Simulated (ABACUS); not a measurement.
**A series of single points on AlRh**

System: AlRh (2 atoms in the cell).
Method: Kohn-Sham DFT of a periodic cell, PBE, PseudoDojo NC SR 0.4.1 PBE standard, no spin polarisation (ABACUS 3.10.1).

The 7 runs differ only in the geometry, by an even scaling of the cell at fixed fractional positions. The structure derives from a Materials Project entry.

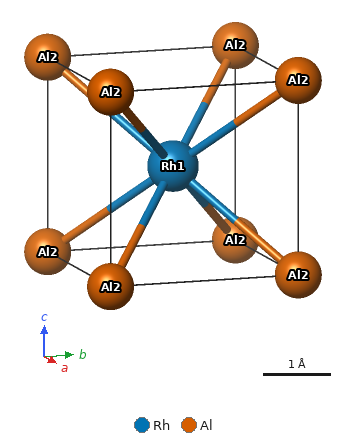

Figure 1. The structure of run 4 (ball-and-stick view of the cell of the calculation, seen slightly off an axis; atoms are numbered from 1 in the order of the input).

### Input file of run 4
```
INPUT_PARAMETERS
suffix              AlRh
calculation         scf
basis_type          pw
pseudo_dir          ./
symmetry            1
dft_functional      pbe
ecutwfc             89
pseudo_rcut         10
nspin               1
nbands              14
ks_solver           dav
smearing_method     fd
smearing_sigma      0.00367493
scf_thr             1e-08
scf_nmax            100
mixing_type         broyden
mixing_beta         0.7
cal_force           1
cal_stress          1
kpar                4
```

### File STRU of run 4
```
ATOMIC_SPECIES
Rh 102.9055 Rh.upf
Al 26.9815 Al.upf

LATTICE_CONSTANT
1.8897261246

LATTICE_VECTORS
2.9773224700 0.0000000000 0.0000000000
0.0000000000 2.9773224700 0.0000000000
0.0000000000 0.0000000000 2.9773224700

ATOMIC_POSITIONS
Direct

Rh
0.0
1
0.5000000000 0.5000000000 0.5000000000 1 1 1

Al
0.0
1
0.0000000000 0.0000000000 0.0000000000 1 1 1
```

### File KPT of run 4
```
K_POINTS
0
Gamma
9 9 9 0 0 0
```

Command:
```bash
OMP_NUM_THREADS=1 mpirun -np 4 abacus > log
```

Run 6 differs from it as follows:
```diff
-2.9773224700 0.0000000000 0.0000000000
-0.0000000000 2.9773224700 0.0000000000
-0.0000000000 0.0000000000 2.9773224700
+3.0165022587 0.0000000000 0.0000000000
+0.0000000000 3.0165022587 0.0000000000
+0.0000000000 0.0000000000 3.0165022587
```

### Results, with one run withheld

```csv
run,volume per atom (Å³),"free energy per atom, from the lowest run given (meV)",pressure (GPa)
1,12.404,64.51,20.24
2,12.668,35.89,14.52
3,12.932,16.20,9.39
4,13.196,4.51,4.79
5,13.460,0.00,0.66
6,13.724,?,?
7,13.988,9.64,−6.32
```

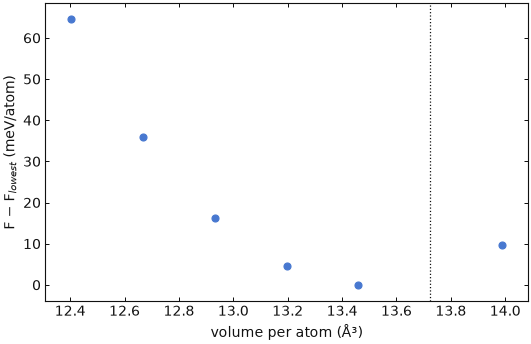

Figure 2. Free energy per atom of the runs given; the dotted line marks run 6.

Fit the runs given and predict run 6.

A cubic polynomial in V^(−2/3) (the Birch–Murnaghan form), fitted to the 6 runs given, misses them by under 0.01 meV per atom. With x = V^(−2/3) − 0.18003 Å⁻², it reads F = 8.2437 + 4493.5 x + 6.0775e+05 x² + 8.9867e+05 x³ (meV per atom). At run 6 it gives 1.93 meV per atom, and the run itself gives 1.93. The slope of the fit gives a pressure −dF/dV of −2.99 GPa there, and the run prints −3.04 GPa. The fit has its minimum at 13.509 Å³ per atom, where V d²F/dV² gives 196 GPa: the bulk modulus at this level, since symmetry fixes the shape and the positions.

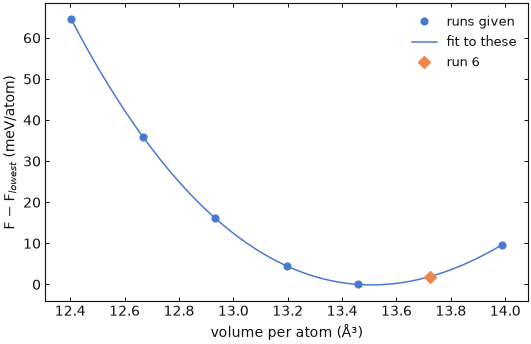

Figure 3. The fit and the withheld run.

### Some lines of the output (run 6)
```
[...]
                             Volume (A^3) = 27.448
 E_Fermi        1.2666302360         17.2333884681
 E_Fermi        1.1383923980         15.4886231731
 E_Fermi        1.2091258645         16.4510013563
 E_Fermi        1.2024677323         16.3604128199
 E_Fermi        1.2024118129         16.3596519975
 E_Fermi        1.2024314243         16.3599188246
 E_Fermi        1.2024112436         16.3596442528
 E_KS(sigma->0) -239.3718263814      -3256.8207794536
 E_Fermi        1.2024151782         16.3596977854
 final etot is -3256.8221416 eV
 EFERMI = 16.359697785 eV
 TOTAL-PRESSURE: -30.356711 KBAR
 !FINAL_ETOT_IS -3256.8221415769671694 eV
```

Timing: 7 timed runs behind this (PBE equation of state; inputs of 2 atoms) needed 4.6 to 5.2 s of wall time each (median 5.1 s), on 4 MPI ranks of Intel Xeon Platinum 8375C (Ice Lake). The hosts were shared, so the times are rough.
